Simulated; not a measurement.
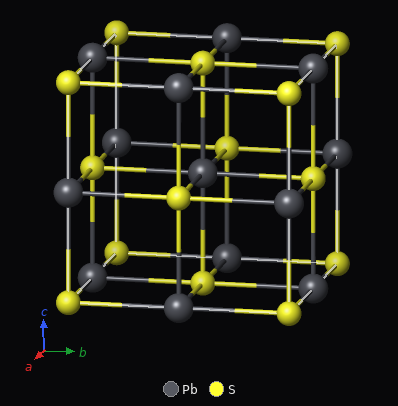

Structure drawing (ball-and-stick), viewed slightly off an axis. The frame is the drawn cell (a repeat of the simulation cell); atoms at its boundary are shown with their periodic copies. Cell: a = 5.93 Å, b = 5.93 Å, c = 5.93 Å, α = 89.97°, β = 89.97°, γ = 89.97°.

The model was built from a structure listed in the Materials Project. Earlier steps of the study may have refined or changed the cell and positions. The program was used for an electronic-structure calculation on it.

Question: What structure is drawn here?

Answer: The material is PbS. Within 0.01 Å the space group is Fm-3m (No. 225), face-centred cubic: rock salt (NaCl type). In the cell are 4 Pb, 4 S, which makes 4 formula units. About every Pb there are six S in an octahedral arrangement at about 3.0 Å. About every S there are six Pb in an octahedral arrangement at about 3.0 Å. The bonds build a three-dimensional framework.

Results below were computed with DFT PBE+D3(BJ), scalar-relativistic, plane waves, PAW; the settings were a cutoff energy of 420 eV, k-points about 0.15 Å⁻¹ apart, Gaussian smearing of 0.02 eV, no spin polarisation.

Question: Metal or not?

Answer: A semiconductor at this level, with a gap of 0.36 eV, direct.

Question: How are the electrons shared out in a Bader analysis?

Answer: Pb +1.00 e; S -1.00 e.

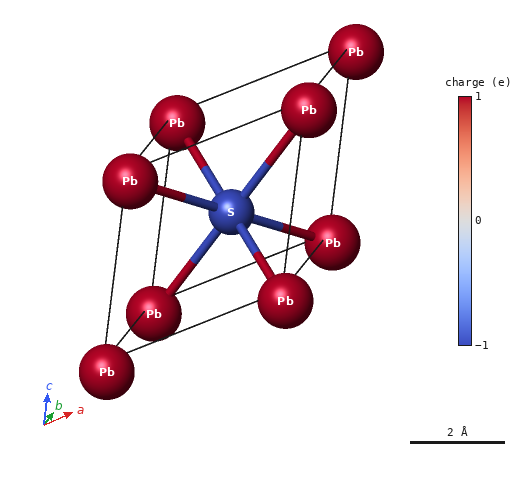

The atoms coloured by those charges. The run's cell of 2 atoms is drawn in a reduced setting, so axes and origin can differ from the first picture.

Question: Is the structure relaxed at this level of theory?

Answer: Yes. All forces vanish to within 0.01 eV/Å. The pressure is 0.0 GPa, close to zero.

Timing: the PBE+D3(BJ) single point behind this (2 atoms in its input) took 46 s (wall time) on one thread of Arm Neoverse V2. The command was `dft run input.yaml --threads 1 --pin off --max-ram 2560MiB --backend cpu --events-out ev --progress --plain --runs-dir out`. The host was shared, and the program was a development build.
